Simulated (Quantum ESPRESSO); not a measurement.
# HfB (P1) in Quantum ESPRESSO: settings compared

The runs below take HfB through single point, relaxation of the atoms, with PBE, PBE+D2, PBE+D3M.

Program: Quantum ESPRESSO 7.5. These are calculated values, not measurements. Logs are shortened: lines on timing, memory, paths and dates and some standing lists are left out, and cuts for length are marked.

**1. The structure**

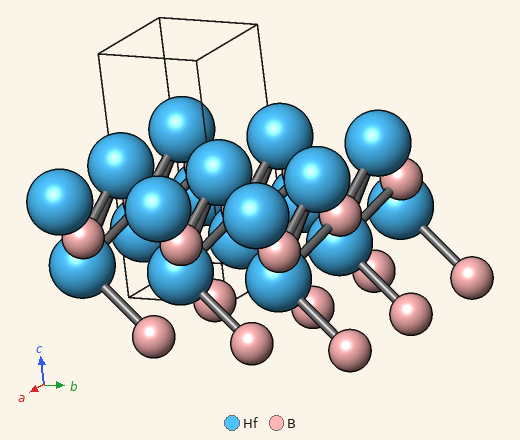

The structure, seen slightly off an axis (hafnium blue, boron pink).

**2. Single point, PBE**

run.py

```python
import numpy as np
from ase.calculators.espresso import Espresso, EspressoProfile
from ase import Atoms

atoms = Atoms(['Hf', 'Hf', 'B', 'B'],
              cell=[[0.0, -2.31, -2.31], [-2.31, 0.0, -2.31], [2.31, 2.31, -4.62]],
              scaled_positions=[[0.85380934, 0.66326499, 0.68695914], [0.14619066, 0.33673501, 0.31304086], [0.38147571, 0.53935077, 0.4673445], [0.11852429, 0.96064923, 0.0326555]],
              pbc=True)

input_data = {
    'control': {'calculation': 'scf', 'prefix': 'pwscf', 'outdir': './tmp', 'tprnfor': True, 'tstress': True, 'disk_io': 'nowf'},
    'system': {'ecutwfc': 60.0, 'ecutrho': 440.0, 'nbnd': 22, 'occupations': 'smearing', 'smearing': 'fd', 'degauss': 0.00367493},
    'electrons': {'conv_thr': 8e-10, 'electron_maxstep': 120, 'mixing_beta': 0.5},
}
pseudopotentials = {'Hf': 'Hf-sp.oncvpsp.upf', 'B': 'b_pbe_v1.4.uspp.F.UPF'}
profile = EspressoProfile(command='pw.x', pseudo_dir='pseudo')
dft = Espresso(profile=profile, input_data=input_data, pseudopotentials=pseudopotentials, kpts=(10, 10, 5), koffset=(0, 0, 0))
atoms.calc = dft

print(f'energy {atoms.get_potential_energy():.8f} eV')
print('forces (eV/A)')
print(np.round(atoms.get_forces(), 6))
print('stress (eV/A^3, Voigt)')
print(np.round(atoms.get_stress(), 8))
print(f'Fermi level {dft.get_fermi_level():.4f} eV')
```

Potentials or basis: SSSP 1.3 efficiency PBE.

Run with:

```bash
$ OMP_NUM_THREADS=1 python run.py
```

The log of the run:

```text
energy -3236.20658928 eV
forces (eV/A)
[[  3.11553   17.596833  -7.06214 ]
 [ -0.065781  -4.599562  17.67374 ]
 [ -1.057077 -11.90109  -11.574779]
 [ -1.992672  -1.096181   0.963179]]
stress (eV/A^3, Voigt)
[-0.18395104 -0.6373033  -0.63412372  0.11699899 -0.04588493 -0.09498065]
Fermi level 15.5636 eV
```

espresso.pwi:

```text
&CONTROL
   calculation      = 'scf'
   tstress          = .true.
   tprnfor          = .true.
   outdir           = './tmp'
   prefix           = 'pwscf'
   disk_io          = 'nowf'
   pseudo_dir       = 'pseudo'
/
&SYSTEM
   nbnd             = 22
   ecutwfc          = 60.0
   ecutrho          = 440.0
   occupations      = 'smearing'
   degauss          = 0.00367493
   smearing         = 'fd'
   ntyp             = 2
   nat              = 4
   ibrav            = 0
/
&ELECTRONS
   electron_maxstep = 120
   conv_thr         = 8e-10
   mixing_beta      = 0.5
/
&IONS
/
&CELL
/
&FCP
/
&RISM
/
ATOMIC_SPECIES
Hf 178.49 Hf-sp.oncvpsp.upf
B 10.81 b_pbe_v1.4.uspp.F.UPF

K_POINTS automatic
10 10 5  0 0 0

CELL_PARAMETERS angstrom
0.00000000000000 -2.31000000000000 -2.31000000000000
-2.31000000000000 0.00000000000000 -2.31000000000000
2.31000000000000 2.31000000000000 -4.62000000000000

ATOMIC_POSITIONS angstrom
Hf 0.0547334865 -0.3854239620 -6.6781929291  
Hf -0.0547334865 0.3854239620 -2.5618070709  
B -0.1663344837 0.1983569049 -4.2862407588  
B -2.1436655163 -0.1983569049 -2.6437592412
```

espresso.pwo:

```text
This program is part of the open-source Quantum ESPRESSO suite
     for quantum simulation of materials; please cite
         "P. Giannozzi et al., J. Phys.:Condens. Matter 21 395502 (2009);
         "P. Giannozzi et al., J. Phys.:Condens. Matter 29 465901 (2017);
         "P. Giannozzi et al., J. Chem. Phys. 152 154105 (2020);
     in publications or presentations arising from this work. More details at

Warning: card &CELL ignored
Warning: card &FCP ignored
Warning: card &RISM ignored

     G-vector sticks info
     --------------------
     sticks:   dense  smooth     PW     G-vecs:    dense   smooth      PW
     Sum        1159     637    199                51859    20869    3609

     Using Slab Decomposition

     bravais-lattice index     =            0
     lattice parameter (alat)  =       6.1734  a.u.
     unit-cell volume          =     332.7304 (a.u.)^3
     number of atoms/cell      =            4
     number of atomic types    =            2
     number of electrons       =        30.00
     number of Kohn-Sham states=           22
     kinetic-energy cutoff     =      60.0000  Ry
     charge density cutoff     =     440.0000  Ry
     scf convergence threshold =      8.0E-10
     mixing beta               =       0.5000
     number of iterations used =            8  plain     mixing
     Exchange-correlation=  SLA  PW   PBX  PBC
                           (   1   4   3   4   0   0   0)

     celldm(1)=   6.173420  celldm(2)=   0.000000  celldm(3)=   0.000000
     celldm(4)=   0.000000  celldm(5)=   0.000000  celldm(6)=   0.000000

     crystal axes: (cart. coord. in units of alat)
               a(1) = (   0.000000  -0.707107  -0.707107 )
               a(2) = (  -0.707107   0.000000  -0.707107 )
               a(3) = (   0.707107   0.707107  -1.414214 )

     reciprocal axes: (cart. coord. in units 2 pi/alat)
               b(1) = (  0.353553 -1.060660 -0.353553 )
               b(2) = ( -1.060660  0.353553 -0.353553 )
               b(3) = (  0.353553  0.353553 -0.353553 )

     PseudoPot. # 1 for Hf read from file:
     Hf-sp.oncvpsp.upf
     Pseudo is Norm-conserving + core correction, Zval = 12.0
     Generated using ONCVPSP code by D. R. Hamann
     Using radial grid of 1656 points,  8 beta functions with:
                l(1) =   0
                l(2) =   0
                l(3) =   1
                l(4) =   1
                l(5) =   2
                l(6) =   2
                l(7) =   3
                l(8) =   3

     PseudoPot. # 2 for B  read from file:
     b_pbe_v1.4.uspp.F.UPF
     Pseudo is Ultrasoft + core correction, Zval =  3.0
     Generated by new atomic code, or converted to UPF format
     Using radial grid of  781 points,  4 beta functions with:
                l(1) =   0
                l(2) =   0
                l(3) =   1
                l(4) =   1
     Q(r) pseudized with  8 coefficients,  rinner =    1.100   1.100   1.100

     atomic species   valence    mass     pseudopotential
     Hf               12.00   178.49000     Hf( 1.00)
     B                 3.00    10.81000     B ( 1.00)

     No symmetry found

   Cartesian axes

     site n.     atom                  positions (alat units)
         1        Hf     tau(   1) = (   0.0167543  -0.1179809  -2.0442405  )
         2        Hf     tau(   2) = (  -0.0167543   0.1179809  -0.7841866  )
         3        B      tau(   3) = (  -0.0509161   0.0607184  -1.3120476  )
         4        B      tau(   4) = (  -0.6561907  -0.0607184  -0.8092728  )

     number of k points=   441  Fermi-Dirac smearing, width (Ry)=  0.0037

     Number of k-points >= 100: set verbosity='high' to print them.

     Dense  grid:    51859 G-vectors     FFT dimensions: (  45,  45,  72)

     Smooth grid:    20869 G-vectors     FFT dimensions: (  32,  32,  54)

     Initial potential from superposition of free atoms

     starting charge      29.9957, renormalised to      30.0000
     Starting wfcs are   28 randomized atomic wfcs

     Self-consistent Calculation

     iteration #  1     ecut=    60.00 Ry     beta= 0.50
     Davidson diagonalization with overlap
     ethr =  1.00E-02,  avg # of iterations =  2.1

     total energy              =    -237.20423475 Ry
     estimated scf accuracy    <       1.56263976 Ry

     iteration #  2     ecut=    60.00 Ry     beta= 0.50
     Davidson diagonalization with overlap
     ethr =  5.21E-03,  avg # of iterations =  2.2

     total energy              =    -237.33589197 Ry
     estimated scf accuracy    <       3.29235160 Ry

     iteration #  3     ecut=    60.00 Ry     beta= 0.50
     Davidson diagonalization with overlap
     ethr =  5.21E-03,  avg # of iterations =  2.0

     total energy              =    -237.83497324 Ry
     estimated scf accuracy    <       0.10473269 Ry

     iteration #  4     ecut=    60.00 Ry     beta= 0.50
     Davidson diagonalization with overlap
     ethr =  3.49E-04,  avg # of iterations =  2.1

     total energy              =    -237.85305103 Ry
     estimated scf accuracy    <       0.01796610 Ry

     iteration #  5     ecut=    60.00 Ry     beta= 0.50
     Davidson diagonalization with overlap
     ethr =  5.99E-05,  avg # of iterations =  2.7

     total energy              =    -237.85652422 Ry
     estimated scf accuracy    <       0.00208567 Ry

     iteration #  6     ecut=    60.00 Ry     beta= 0.50
     Davidson diagonalization with overlap
     ethr =  6.95E-06,  avg # of iterations =  4.7

     total energy              =    -237.85679160 Ry
     estimated scf accuracy    <       0.00013372 Ry

     iteration #  7     ecut=    60.00 Ry     beta= 0.50
     Davidson diagonalization with overlap
     ethr =  4.46E-07,  avg # of iterations =  3.2

     total energy              =    -237.85681556 Ry
     estimated scf accuracy    <       0.00000993 Ry

     iteration #  8     ecut=    60.00 Ry     beta= 0.50
     Davidson diagonalization with overlap
     ethr =  3.31E-08,  avg # of iterations =  2.9

     total energy              =    -237.85681769 Ry
     estimated scf accuracy    <       0.00000079 Ry

     iteration #  9     ecut=    60.00 Ry     beta= 0.50
     Davidson diagonalization with overlap
     ethr =  2.63E-09,  avg # of iterations =  3.3

     total energy              =    -237.85681795 Ry
     estimated scf accuracy    <       0.00000003 Ry

     iteration # 10     ecut=    60.00 Ry     beta= 0.50
     Davidson diagonalization with overlap
     ethr =  9.96E-11,  avg # of iterations =  3.8

     total energy              =    -237.85681796 Ry
     estimated scf accuracy    <          2.1E-09 Ry

     iteration # 11     ecut=    60.00 Ry     beta= 0.50
     Davidson diagonalization with overlap
     ethr =  6.92E-12,  avg # of iterations =  2.8

     End of self-consistent calculation

     Number of k-points >= 100: set verbosity='high' to print the bands.

     the Fermi energy is    15.5636 ev

!    total energy              =    -237.85681796 Ry
     estimated scf accuracy    <          1.5E-10 Ry
     smearing contrib. (-TS)   =      -0.00134290 Ry
     internal energy E=F+TS    =    -237.85547506 Ry

     The total energy is F=E-TS. E is the sum of the following terms:
     one-electron contribution =     -44.09486672 Ry
     hartree contribution      =      37.08327613 Ry
     xc contribution           =     -63.86700262 Ry
     ewald contribution        =    -166.97688186 Ry

     convergence has been achieved in  11 iterations

     Forces acting on atoms (cartesian axes, Ry/au):

     atom    1 type  1   force =     0.12117482    0.68440791   -0.27467354
     atom    2 type  1   force =    -0.00255847   -0.17889451    0.68739911
     atom    3 type  2   force =    -0.04111376   -0.46287874   -0.45018726
     atom    4 type  2   force =    -0.07750259   -0.04263466    0.03746169

     Total force =     1.221030     Total SCF correction =     0.000011

     Computing stress (Cartesian axis) and pressure

          total   stress  (Ry/bohr**3)                   (kbar)     P=      777.26
   0.00200348   0.00103447   0.00049975          294.72      152.18       73.52
   0.00103447   0.00694111  -0.00127428          152.18     1021.07     -187.45
   0.00049975  -0.00127428   0.00690648           73.52     -187.45     1015.98

=------------------------------------------------------------------------------=
   JOB DONE.
=------------------------------------------------------------------------------=
```

Run time: 5.8 min. Hardware: 1 thread of Intel Xeon Platinum 8488C (Sapphire Rapids), shared host; peak memory 0.49 GiB.

Results:

```
Free energy            : -3236.2069 eV
Pressure               : 77.7 GPa
Largest force          : 19.215 eV/Å
Band gap on the k mesh : none (metal or under the smearing width)
```

Forces in eV/Å, atoms in the order of the input:
```
Hf    3.116  17.597  -7.062
Hf   -0.066  -4.600  17.674
B    -1.057 -11.901 -11.575
B    -1.993  -1.096   0.963
```

Levels at points of the mesh, in eV from the Fermi level:
```tsv
k point	band 12	band 13	band 14	band 15	band 16	band 17	band 18	band 19
(0.00, 0.00, 0.00)	-3.16	-2.88	0.16	0.86	1.13	1.72	2.49	2.74
(0.00, -0.50, 0.00)	-3.26	-2.61	-2.38	-0.63	0.17	1.20	4.35	5.28
(-0.50, -0.50, 0.00)	-2.83	-2.09	-0.88	-0.29	0.18	2.11	3.14	4.39
(0.50, 0.00, 0.00)	-3.72	-2.68	-1.43	0.14	0.47	2.10	3.66	5.36
(-0.50, -0.50, -0.50)	-3.07	-2.17	-1.70	-0.57	0.61	2.53	3.83	4.82
(0.00, -0.50, -0.50)	-2.87	-2.18	-1.69	-0.47	-0.02	2.36	4.11	5.12
(-0.50, 0.00, -0.50)	-3.35	-2.37	-1.80	-0.28	0.85	2.22	3.84	4.60
```

Caveat: a pressure of tens of GPa on the cell as given is suspect, and the run, the potentials or the cell itself is likely at fault; forces of over 1 eV/Å show positions far from the minimum, so gaps and moduli don't describe the material at rest.

**3. Relaxation of the atoms, PBE+D2**

run.py

```python
import numpy as np
from ase.calculators.espresso import Espresso, EspressoProfile
from ase.io import read

atoms = read('HfB.cif')

input_data = {
    'control': {'calculation': 'scf', 'prefix': 'pwscf', 'outdir': './tmp', 'tprnfor': True, 'tstress': True, 'disk_io': 'low'},
    'system': {'ecutwfc': 45.0, 'ecutrho': 360.0, 'nbnd': 22, 'input_dft': 'pbe', 'occupations': 'smearing', 'smearing': 'gaussian', 'degauss': 0.01469973, 'vdw_corr': 'grimme-d2'},
    'electrons': {'conv_thr': 1e-06, 'electron_maxstep': 120, 'mixing_beta': 0.1},
}
pseudopotentials = {'Hf': 'hf_pbesol_v1.uspp.F.UPF', 'B': 'b_pbesol_v1.4.uspp.F.UPF'}
profile = EspressoProfile(command='pw.x', pseudo_dir='pseudo')
dft = Espresso(profile=profile, input_data=input_data, pseudopotentials=pseudopotentials, kpts=(4, 4, 2), koffset=(0, 0, 0))
atoms.calc = dft

from ase.optimize import BFGSLineSearch
done = BFGSLineSearch(atoms, trajectory='opt.traj').run(fmax=0.02, steps=30)
print('converged', done)
print(f'energy {atoms.get_potential_energy():.8f} eV')
print('forces (eV/A)')
print(np.round(atoms.get_forces(), 6))
print('stress (eV/A^3, Voigt)')
print(np.round(atoms.get_stress(), 8))
print(f'Fermi level {dft.get_fermi_level():.4f} eV')
```

HfB.cif

```cif
data_HfB
_cell_length_a 3.26683333
_cell_length_b 3.26683333
_cell_length_c 5.65832131
_cell_angle_alpha 73.22134512
_cell_angle_beta 73.22134512
_cell_angle_gamma 60.00000000
_space_group_name_H-M_alt 'P1'
_space_group_name_Hall 'P 1'
_space_group_IT_number 1
loop_
_space_group_symop_operation_xyz
'x,y,z'
loop_
_atom_site_label
_atom_site_type_symbol
_atom_site_symmetry_multiplicity
_atom_site_Wyckoff_symbol
_atom_site_fract_x
_atom_site_fract_y
_atom_site_fract_z
_atom_site_occupancy
Hf1 Hf 1 a 0.8538093400 0.6632649900 0.6869591400 1
Hf2 Hf 1 a 0.1461906600 0.3367350100 0.3130408600 1
B1 B 1 a 0.3814757100 0.5393507700 0.4673445000 1
B2 B 1 a 0.1185242900 0.9606492300 0.0326555000 1
```

Potentials or basis: GBRV 1.5 PBEsol.

Run with:

```bash
$ OMP_NUM_THREADS=1 python run.py
```

It took 6.4 min on 1 thread of Intel Xeon Platinum 8488C (Sapphire Rapids), shared host; peak memory 0.33 GiB.

The run converged. Its results:

```yaml
Free_energy: -4508.6380 eV
Energy_gained_by_relaxing: 2190.8 meV/atom
Ionic_steps: 11
Pressure_after_relaxing: 26.9 GPa
Largest_force_after_relaxing: 0.017 eV/Å
Band_gap_on_the_k_mesh: none (metal or under the smearing width)
```

Forces in eV/Å, atoms in the order of the input:
```
Hf  -0.009  0.002  0.003
Hf   0.013  0.007 -0.007
B   -0.004 -0.004  0.005
B    0.000 -0.005 -0.002
```

Stress tensor (GPa, compression positive):
```
24.30  0.00  0.00
 0.00 24.30  0.00
 0.00  0.00 32.07
```

Step by step:
```csv
step,energy change (eV),largest force (eV/Å)
1,0.0000,19.7701
2,-6.0685,6.4959
3,-7.5644,3.9139
4,-8.4402,1.8709
5,-8.6288,1.6341
6,-8.6988,1.0751
7,-8.7519,0.4393
8,-8.7624,0.0976
9,-8.7629,0.0474
10,-8.7630,0.0293
11,-8.7631,0.0167
```

Final structure:
```cif
data_structure
_symmetry_space_group_name_H-M 'P 1'
_symmetry_Int_Tables_number 1
_cell_length_a 3.2668
_cell_length_b 3.2668
_cell_length_c 5.6583
_cell_angle_alpha 73.221
_cell_angle_beta 73.221
_cell_angle_gamma 60.000
_cell_volume 49.31
loop_
_atom_site_label
_atom_site_type_symbol
_atom_site_fract_x
_atom_site_fract_y
_atom_site_fract_z
_atom_site_occupancy
Hf1 Hf 0.75023 0.75002 0.74994 1
Hf2 Hf 0.24977 0.24984 0.25009 1
B1 B 0.50009 0.50008 0.49993 1
B2 B 0.99990 0.00006 0.00004 1
```

Levels at points of the mesh, in eV from the Fermi level:
| k point | band 11 | band 12 | band 13 | band 14 | band 15 | band 16 | band 17 | band 18 | band 19 | band 20 |
| --- | --- | --- | --- | --- | --- | --- | --- | --- | --- | --- |
| (0.00, 0.00, 0.00) | -4.02 | -1.35 | -1.35 | 2.22 | 2.22 | 2.22 | 3.98 | 3.98 | 3.99 | 4.25 |
| (0.00, 0.00, -0.50) | -0.97 | -0.97 | -0.01 | -0.01 | -0.01 | -0.01 | 4.05 | 4.05 | 4.05 | 4.06 |
| (0.00, -0.50, 0.00) | -2.84 | -2.84 | -1.12 | -1.12 | 0.03 | 0.03 | 3.42 | 3.42 | 7.09 | 7.09 |
| (0.00, -0.50, -0.50) | -4.02 | -1.35 | -1.35 | -1.09 | -0.90 | 2.39 | 2.39 | 6.28 | 6.56 | 6.57 |
| (0.50, 0.50, 0.50) | -2.85 | -2.84 | -1.12 | -1.12 | 0.03 | 0.03 | 3.41 | 3.43 | 7.09 | 7.09 |
| (-0.50, 0.00, 0.00) | -2.84 | -2.84 | -1.12 | -1.12 | 0.03 | 0.03 | 3.42 | 3.42 | 7.09 | 7.09 |
| (0.50, 0.50, 0.00) | -4.02 | -1.35 | -1.35 | -1.09 | -0.90 | 2.39 | 2.39 | 6.28 | 6.56 | 6.57 |
| (-0.50, 0.00, -0.50) | -4.02 | -1.35 | -1.35 | -1.09 | -0.90 | 2.39 | 2.39 | 6.28 | 6.56 | 6.57 |

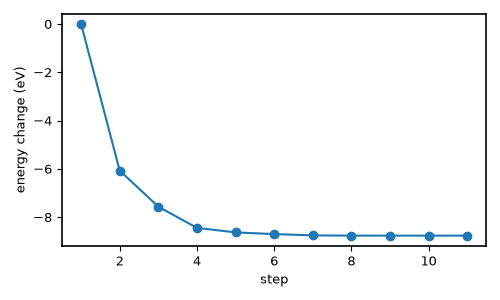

Energy along the run.

Caveat: the k mesh is coarse (spacing up to 0.59 Å⁻¹), so the values aren't converged; the potentials were made for another functional, which shifts forces and pressure; pairwise dispersion overbinds metals, which lowers pressure and volume. Spin-orbit coupling is left out, which matters for the levels of Hf.

(Continued in part 2 of 2.)
